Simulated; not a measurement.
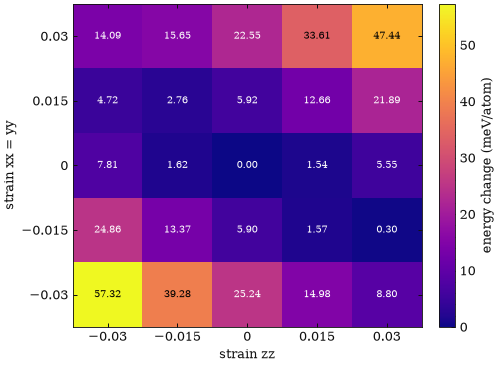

The picture above shows the map of the energy change over strain zz and strain xx = yy.

How it was computed, with an electronic-structure code: biaxial strain in the xy plane and strain along z of a crystal, fractional coordinates fixed, by plane-wave density functional theory with PAW datasets, free energies less that of the undisturbed cell, pressure positive in compression. Level: r2SCAN, no spin polarisation.

For which of these solids was it computed?
A. BePd, Pm-3m (No. 221), 11.1 Å³/atom
B. KBr, Fm-3m (No. 225), 35.7 Å³/atom
C. Os, Fm-3m (No. 225), 14.7 Å³/atom

Answer. A, BePd: energy change from 0.00 meV/atom to 57.32 meV/atom. The others give: Os, energy change from −36 meV/atom to 255 meV/atom; KBr, energy change from 0.00 meV/atom to 20.53 meV/atom.

For BePd, limits of the calculation: reference crystal is not relaxed.

For KBr, limits of the calculation: reference crystal is not relaxed.

For Os, limits of the calculation: reference crystal is not relaxed.

Run times: 75 of the runs behind this (r2SCAN single point) took 3.1 to 21 s of wall time each (median 12 s), on one thread of various Arm Neoverse processors. The hosts were shared, and the program was a development build.
